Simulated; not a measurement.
**Single-point calculation, with input and output: InGaP2**

System: InGaP2 (Cm, 12 atoms in the cell).
Method: DFT, LDA, plane waves, PAW, no spin polarisation.

The structure derives from a Materials Project entry. Some settings of this run were made unusual or wrong on purpose. Figures and captions count atoms from 1; the log counts them from 0 in places.

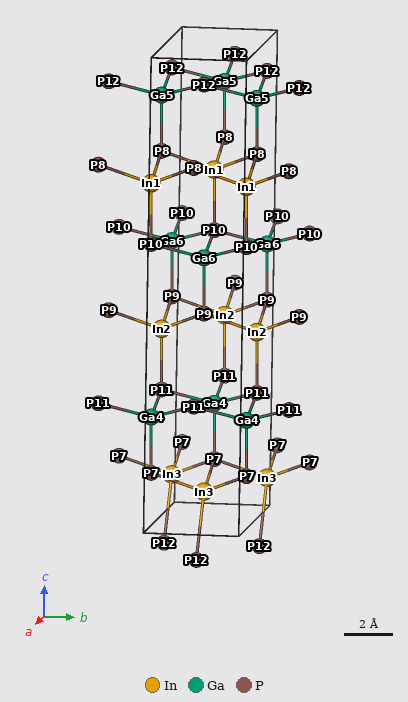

**Figure 1.** The structure (ball-and-stick view of the cell 2 times as large as that of the calculation, set on its symmetry axes, seen slightly off an axis; bonded neighbours outside the cell are drawn too; atoms are numbered from 1 in the order of the input). An atom can appear more than once, as a periodic image. Near neighbours in the periodic cell (some may lie outside the picture): In has 4 P at 2.52 to 3.12 Å; Ga has 4 P at 2.38 to 2.45 Å; P has 1 Ga at 2.38 Å and 3 In at 2.52 Å; P has 3 Ga at 2.45 Å and 1 In at 2.58 to 3.12 Å.

The input
```yaml
crystal:
  lattice:
    - [-2.0273717651, -3.511510903, 0.0]
    - [2.0273717651, -3.511510903, 0.0]
    - [0.0, -5.2672663545, 19.9030283178]
  atoms:
    - { symbol: In, position: [0.79862725, 0.79862725, 0.268497] }
    - { symbol: In, position: [-0.1180394167, -0.1180394167, 0.6018303333] }
    - { symbol: In, position: [-0.0347060833, -0.0347060833, 0.9351636667] }
    - { symbol: Ga, position: [0.42364825, 0.42364825, 0.768469] }
    - { symbol: Ga, position: [0.2569815833, 0.2569815833, 0.1018023333] }
    - { symbol: Ga, position: [0.3403149167, 0.3403149167, 0.4351356667] }
    - { symbol: P, position: [0.33413125, 0.33413125, 0.887825] }
    - { symbol: P, position: [0.1674645833, 0.1674645833, 0.2211583333] }
    - { symbol: P, position: [0.2507979167, 0.2507979167, 0.5544916667] }
    - { symbol: P, position: [0.701344, 0.701344, 0.398208] }
    - { symbol: P, position: [-0.2153226667, -0.2153226667, 0.7315413333] }
    - { symbol: P, position: [0.6180106667, 0.6180106667, 0.0648746667] }
basis:
  ecutwfc: 420
kpoints:
  mp_grid: { grid: [9, 9, 2] }
hamiltonian:
  xc: lda
scf:
  occupations: { method: fixed }
  max_iter: 75
output:
  forces: true
  eigenvalues: true
  stress: true
```

Hardware: 2 threads of Arm Neoverse V1, 24 GiB of memory available, shared host.

Command:
```bash
dft run input.yaml --threads 2 --pin off --max-ram 5120MiB --backend cpu --events-out ev --progress --plain --runs-dir out
```

What the program printed
```
Engine: dft, aarch64-unknown-linux-gnu
Pseudopotentials: kind: paw
Pseudopotential: In, paw, valence charge 13, recommended cutoff 420 eV (normal), In.paw
Pseudopotential: Ga, paw, valence charge 13, recommended cutoff 420 eV (normal), Ga.paw
Pseudopotential: P, paw, valence charge 5, recommended cutoff 420 eV (normal), P.paw
Functional definition: SPW92
  exchange = slater_x
  correlation = pw_c
Crystal: 12 atoms, lattice volume = 283.385 Å³
Basis set: ecut = 420 eV, 5541 PW (Γ)
Bands: 66, of which v1, the nominal top of the filled ones, is band 54 counted from 1 (53 counted from 0)
Symmetry: 2 space group operations
Space group: Cm (ITA 8), of the structure as read, at distance tolerance 6.6e-5 Å
k-points: 50 of 162 (time reversal used)
Non-local potential: In, projectors of the file, l = 0: 2, l = 1: 2, l = 2: 2, l = 3: 2
Non-local potential: Ga, projectors of the file, l = 0: 2, l = 1: 2, l = 2: 3, l = 3: 1
Non-local potential: P, projectors of the file, l = 0: 2, l = 1: 2, l = 2: 2
PAW form: soft (Blöchl's): semilocal exchange-correlation on the pseudo side does not see the compensation charge
PAW frozen core: In, regenerated for the run's functional, and the local potential with it (the file was generated under x = pbe(κ = 0.804, μ = 0.2195149727645171), c = pbe(β = 0.06672455060314922))
PAW frozen core: Ga, regenerated for the run's functional, and the local potential with it (the file was generated under x = pbe(κ = 0.804, μ = 0.2195149727645171), c = pbe(β = 0.06672455060314922))
PAW frozen core: P, regenerated for the run's functional, and the local potential with it (the file was generated under x = pbe(κ = 0.804, μ = 0.2195149727645171), c = pbe(β = 0.06672455060314922))
PAW one-centre angular grid: In, 590 points (default); XC on 64 Gauss nodes
PAW one-centre angular grid: Ga, 590 points (default); XC on 64 Gauss nodes
PAW one-centre angular grid: P, 110 points (default); XC on 64 Gauss nodes
Initial density: superposition of atomic densities (neutral atoms: chi_scale 0, normalization atom), corrected by the library's trained network
Initial wavefunctions: pseudopotential atomic-orbital guess
Functional: x = slater, c = lda
SCF iter   1: F=—  HF=-31850.446114 eV  |F-HF|=—  |Δ(HF+E_count)|=         —  Δρ=7.31e-3  dr2=1.82e-1  ethr=1.77e-3  ⟨swp⟩=5.8  Hψ=12209  notcnv=0  defer=477
preconditioner: auto → Resta (q_TF=auto, 2.323 Å⁻¹)  ε∞=4.0  [insulator: Δε(μ)=0.137 eV  Ē_g=13.286 eV  n_scr=70 (ndim 8)  ℏωp=22.9 eV  f_vac=0.015  ε∞_Penn≈4.0]
SCF iter   2: F=—  HF=-31850.396065 eV  |F-HF|=—  |Δ(HF+E_count)|=   5.00e-2  Δρ=3.43e-3  dr2=3.30e-2  ethr=1.69e-4  ⟨swp⟩=3.0  Hψ=4568  notcnv=0  defer=489
SCF iter   3: F=—  HF=-31850.389068 eV  |F-HF|=—  |Δ(HF+E_count)|=   7.00e-3  Δρ=9.36e-4  dr2=1.60e-2  ethr=3.06e-5  ⟨swp⟩=3.3  Hψ=5859  notcnv=0  defer=500
SCF iter   4: F=—  HF=-31850.387271 eV  |F-HF|=—  |Δ(HF+E_count)|=   1.80e-3  Δρ=4.38e-4  dr2=8.48e-4  ethr=1.48e-5  ⟨swp⟩=3.4  Hψ=3648  notcnv=0  defer=350
automatic band count: iteration 4 solves 63 bands in place of 66: the levels show a gap, and the empty bands left out lie too high to hold charge; the band table lists the bands solved (type scf.n_extra_bands for more)
SCF iter   5: F=—  HF=-31850.387243 eV  |F-HF|=—  |Δ(HF+E_count)|=   2.83e-5  Δρ=1.42e-4  dr2=2.39e-4  ethr=7.85e-7  ⟨swp⟩=2.8  Hψ=3833  notcnv=0  defer=350
SCF iter   6: F=—  HF=-31850.387225 eV  |F-HF|=—  |Δ(HF+E_count)|=   1.77e-5  Δρ=5.92e-5  dr2=2.60e-5  ethr=2.21e-7  ⟨swp⟩=2.0  Hψ=5750  notcnv=0  defer=350
SCF iter   7: F=—  HF=-31850.387288 eV  |F-HF|=—  |Δ(HF+E_count)|=   6.26e-5  Δρ=2.19e-5  dr2=2.56e-6  ethr=2.41e-8  ⟨swp⟩=2.2  Hψ=4186  notcnv=0  defer=350
SCF iter   8: F=—  HF=-31850.387288 eV  |F-HF|=—  |Δ(HF+E_count)|=   5.05e-7  Δρ=8.23e-6  dr2=3.98e-7  ethr=2.37e-9  ⟨swp⟩=2.1  Hψ=5763  notcnv=0  defer=350
SCF iter   9: F=-31850.387288 eV  HF=-31850.387288 eV  |F-HF|=1.88e-8  |Δ(HF+E_count)|=   6.56e-8  Δρ=3.13e-6  dr2=3.51e-8  ethr=9.26e-11  ⟨swp⟩=15.9  Hψ=17211  notcnv=0
SCF 1 converged in 9 iterations: F = -31850.387288 eV  dr2 = 3.51e-8
  greatest PAW one-centre occupation: 0.995 electrons in one spin orbital (limit 2), on the Ga atom at site 4 (counted from 0), in its partial waves of l = 2
SCF converged after 9 iterations
Free energy (F): -31850.387288 eV
Harris-Foulkes:  -31850.387288 eV  (|F-HF|=1.88e-8)
Internal energy: -31850.387288 eV  (E = F + TS)
E sigma→0 (E₀):  -31850.387288 eV
Fermi energy:    6.465091 eV
--- Per-component energies (eV) ---
  E_band       = -407.236567
  E_kinetic    = 1492.946982
  E_local      = -10989.211194  (includes V_loc(G=0)·N_el)
  E_nonlocal   = 2602.784890
  E_hartree    = 4765.347572
  E_xc         = -1207.826659
  E_vxc        = -836.498517  (∫ρ·V_xc dr)
  E_paw        = -21028.746879  (= ΣΔE_a)
  E_vpaw       = -2207.949614  (= ΣTr[D̂ρ^β])
  E_aug_tail   = -0.000269  (compensation charges beyond the density's cutoff)
  E_ewald      = -7492.424889
  E_core_change = 6.743158  (= ΣΔE_core)
  E_smearing   = -0.000000  (= −TS)
  E_closure    = 0.000000  (closes the sum)
  Σ components = -31850.387288   (vs F -31850.387288, Δ=0.00e0)
--- Forces (eV/Å), atoms counted from 1 ---
  atom   1  In     0.00000000     0.03628291    -0.08081411
  atom   2  In     0.00000000     0.00747125    -0.07483108
  atom   3  In     0.00000000     0.54210486     0.32426248
  atom   4  Ga     0.00000000    -0.00301608    -0.04853438
  atom   5  Ga     0.00000000     0.23446808     0.11820379
  atom   6  Ga     0.00000000     0.00704241    -0.03644057
  atom   7  P      0.00000000    -0.03485491     0.07858164
  atom   8  P      0.00000000    -0.10987775     0.15147482
  atom   9  P      0.00000000    -0.00458155     0.10805495
  atom  10  P      0.00000000    -0.01827083     0.00840702
  atom  11  P      0.00000000     0.01424769    -0.01624331
  atom  12  P      0.00000000    -0.67101874    -0.53210168
  max |Σ_I F_I| component: 1.96e-5 eV/Å
--- Stress (GPa, compression-positive) ---
       -4.573155       0.000000       0.000000
        0.000000      -5.471893      -0.882709
        0.000000      -0.882709      -4.357623
  P = ⅓ Tr σ = -4.8009 GPa (-48.009 kbar)
--- Band table (eV; the first three rows and the last of 50) ---
  k-point 0: bands = ["-8.6074", "-8.5470", "-8.5457", "-8.4914", "-8.4909", "-8.4074", "-8.3471", "-8.3470", "-8.2922", "-8.2920", "-8.2114", "-8.1559", "-8.1498", "-8.0997", "-8.0940", "-8.0656", "-8.0630", "-8.0393", "-7.9385", "-7.9215", "-7.8821", "-7.8158", "-7.8156", "-7.6766", "-7.6762", "-7.6537", "-7.5879", "-7.5862", "-7.4482", "-7.4469", "-5.4902", "-5.1801", "-4.9685", "-4.3545", "-4.1486", "-3.5939", "0.2983", "1.3711", "1.6691", "3.8292", "4.1649", "5.1150", "5.1230", "5.3467", "5.3575", "5.6091", "5.6394", "5.8676", "5.9389", "6.1650", "6.1838", "6.2846", "6.4405", "6.4651", "6.6349", "7.2547", "7.4402", "7.7413", "8.3068", "8.5623", "9.8828", "10.0865", "10.0967"]
  k-point 1: bands = ["-8.6074", "-8.5470", "-8.5457", "-8.4914", "-8.4909", "-8.4074", "-8.3471", "-8.3470", "-8.2922", "-8.2920", "-8.2114", "-8.1559", "-8.1498", "-8.0997", "-8.0940", "-8.0656", "-8.0630", "-8.0393", "-7.9385", "-7.9215", "-7.8821", "-7.8158", "-7.8156", "-7.6766", "-7.6762", "-7.6537", "-7.5879", "-7.5862", "-7.4482", "-7.4469", "-5.4781", "-5.2467", "-4.8145", "-4.5840", "-3.9354", "-3.6809", "0.4904", "0.8196", "2.3944", "2.9811", "5.1118", "5.1243", "5.1324", "5.3503", "5.3536", "5.4282", "5.6150", "5.6617", "5.9019", "5.9027", "6.1565", "6.1928", "6.4467", "6.4570", "7.0409", "7.2199", "7.4614", "7.8356", "8.1810", "8.5444", "9.8616", "10.0468", "10.0517"]
  k-point 2: bands = ["-8.6062", "-8.5499", "-8.5439", "-8.4924", "-8.4908", "-8.4062", "-8.3508", "-8.3443", "-8.2934", "-8.2918", "-8.2104", "-8.1561", "-8.1501", "-8.1014", "-8.0962", "-8.0932", "-8.0409", "-8.0294", "-7.9386", "-7.9226", "-7.8853", "-7.8176", "-7.8076", "-7.6809", "-7.6753", "-7.6570", "-7.5885", "-7.5795", "-7.4518", "-7.4465", "-5.3641", "-5.0633", "-4.8346", "-4.2655", "-4.0174", "-3.4972", "0.3647", "1.2991", "1.7496", "3.5053", "3.9139", "4.2660", "4.5913", "4.8124", "4.9002", "5.1094", "5.1410", "5.3689", "5.4576", "5.6503", "5.7379", "6.0180", "6.2571", "6.3142", "7.5949", "7.9879", "8.1457", "8.3925", "8.7750", "9.1535", "9.5537", "9.9324", "10.0409"]
  k-point 49: bands = ["-8.6038", "-8.5743", "-8.5267", "-8.5008", "-8.4850", "-8.4035", "-8.3736", "-8.3283", "-8.3016", "-8.2858", "-8.2088", "-8.1830", "-8.1751", "-8.1293", "-8.1090", "-8.0905", "-8.0287", "-7.9932", "-7.9525", "-7.9332", "-7.8831", "-7.7837", "-7.7661", "-7.7252", "-7.7025", "-7.6538", "-7.5550", "-7.5362", "-7.4744", "-7.4250", "-3.7347", "-3.5167", "-3.3255", "-3.1893", "-2.9839", "-2.6623", "-0.0929", "0.1393", "0.2422", "0.5944", "0.7660", "0.9660", "3.1964", "3.3666", "3.4943", "3.5051", "3.7294", "3.8366", "4.2440", "4.3181", "4.5349", "4.6487", "5.1313", "5.7864", "6.8291", "8.3328", "8.4254", "8.6796", "8.9454", "9.0387", "9.2981", "9.8263", "9.9730"]
```

What the run reported

| quantity | value |
| --- | --- |
| outcome | converged |
| space group (tolerance 0.01 Å) | Cm (8) |
| electrons treated | 108 |
| free energy | −31850.3873 eV |
| Fermi energy | 6.465 eV |
| gap on the k-point mesh | 0.10 eV |
| pressure | −4.80 GPa |
| largest force (length of the vector) | 0.856 eV/Å |
| wall time | 52 s (CPU time 1.7 min) |
| peak memory | 0.93 GiB |

A setting was made wrong on purpose: fixed occupations whatever the gap (`scf.occupations`). It hardly changed the energy here: the run converged to that of the sound run within 1 meV per atom.
